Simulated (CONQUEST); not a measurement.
# Ba: 7 runs along one coordinate

System: Ba (2 atoms in the cell).
Method: Kohn-Sham DFT of a periodic cell, PBE, PseudoDojo NC PBE, no spin polarisation (CONQUEST 1.3).

The 7 runs differ only in the geometry, by an even scaling of the cell at fixed fractional positions. The structure derives from a Materials Project entry.

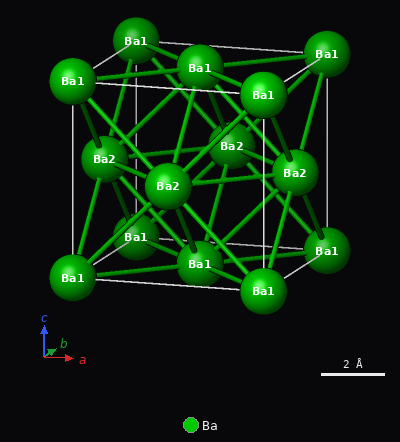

Figure 1. The structure of run 4 (ball-and-stick view of the cell 2 times as large as that of the calculation, set on its symmetry axes, seen slightly off an axis; atoms are numbered from 1 in the order of the input).

**Input of run 4**
```
IO.Title Ba
IO.Coordinates coords.dat
IO.FractionalAtomicCoords T
IO.Iprint 2
IO.Iprint_init 1
General.NumberOfSpecies 1
General.PseudopotentialType hamann
AtomMove.TypeOfRun static
AtomMove.FullStress T
Grid.PointsAlongX 48
Grid.PointsAlongY 48
Grid.PointsAlongZ 64
DM.SolutionMethod diagon
Diag.MPMesh T
Diag.GammaCentred T
Diag.MPMeshX 6
Diag.MPMeshY 6
Diag.MPMeshZ 4
Diag.kT 0.00183747
minE.SCTolerance 1e-6
SC.MaxIters 100
IO.AtomChargeOutput T
%block ChemicalSpeciesLabel
1 137.330 Ba
%endblock
```

Command:
```bash
Conquest
```

Lattice vectors (Å) and fractional positions of run 4:
```
   4.571679    0.000000    0.000000
   0.000000    4.571679    0.000000
   0.000000    0.000000    6.465330
Ba  0.000000  0.000000  0.000000
Ba  0.500000  0.500000  0.500000
```

Run 3 has the same physical settings and fractional positions; its lattice vectors (Å) are:
```
   4.540995    0.000000    0.000000
   0.000000    4.540995    0.000000
   0.000000    0.000000    6.421937
```

**Results, with one run withheld**

```tsv
run	volume per atom (Å³)	free energy per atom, from the lowest run given (meV)	pressure (GPa)
1	63.510	1.09	0.23
2	64.861	0.00	0.02
3	66.212	?	?
4	67.563	2.54	−0.31
5	68.915	5.81	−0.47
6	70.266	10.35	−0.60
7	71.617	15.90	−0.72
```

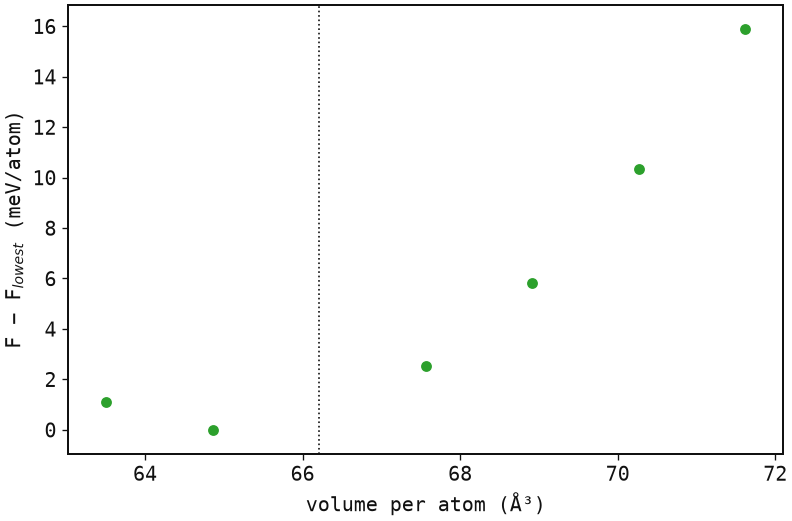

Figure 2. Free energy per atom of the runs given; the dotted line marks run 3.

Fit the runs given and predict run 3.

A cubic polynomial in V^(−2/3) (the Birch–Murnaghan form), fitted to the 6 runs given, misses them by at most 0.03 meV per atom. With x = V^(−2/3) − 0.06021 Å⁻², it reads F = 2.7731 − 3482.7 x + 1.0878e+06 x² − 4.0185e+05 x³ (meV per atom). At run 3 it gives 0.53 meV per atom, and the run itself gives 0.59. The slope of the fit gives a pressure −dF/dV of −0.15 GPa there, and the run prints −0.16 GPa. The fit has its minimum at 65.071 Å³ per atom, where V d²F/dV² gives 9.08 GPa: the bulk modulus at this level, since symmetry fixes the shape and the positions.

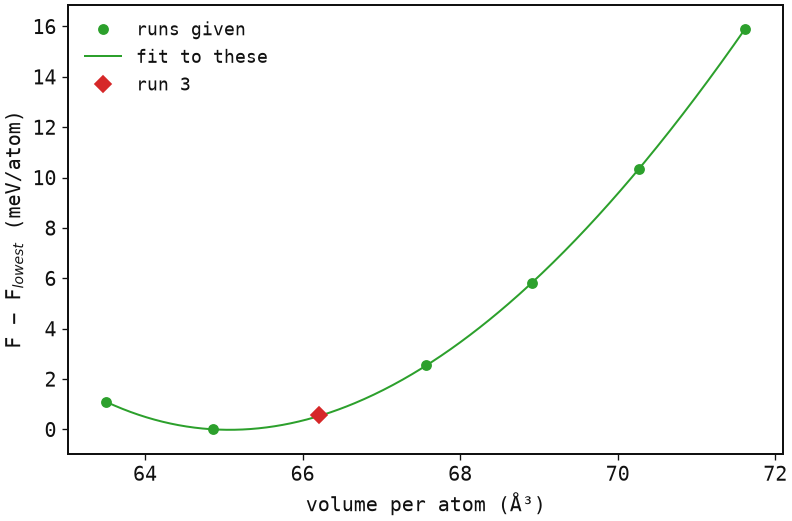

Figure 3. The fit and the withheld run.

**Some lines of the output (run 3)**
```
[...]
      Using Fermi-Dirac smearing
          Free Energy (E-TS)               :       -56.165830017959664 Ha
          DFT Total Energy                 :       -56.163962240267736 Ha
          Free Energy (E-TS)               :       -56.165377001365250 Ha
          DFT Total Energy                 :       -56.164139604642898 Ha
          Free Energy (E-TS)               :       -56.165342403599851 Ha
          DFT Total Energy                 :       -56.164156158229808 Ha
          Free Energy (E-TS)               :       -56.165340635602426 Ha
          DFT Total Energy                 :       -56.164158146048102 Ha
          Free Energy (E-TS)               :       -56.165340717140566 Ha
          DFT Total Energy                 :       -56.164158207716874 Ha
      | Free Energy as E-TS      =       -56.165340717140566 Ha
      |* DFT total energy        =       -56.164158207716874 Ha
    force: Average pressure:     -0.16187593 GPa
```

Notes: With a small basis of atomic orbitals these values can differ much from converged plane-wave results.

Cost: 7 timed runs behind this (PBE equation of state) needed 35 to 39 s of wall time each (median 37 s), on one thread of Intel Xeon Platinum 8375C (Ice Lake). The hosts were shared, so the times are rough.
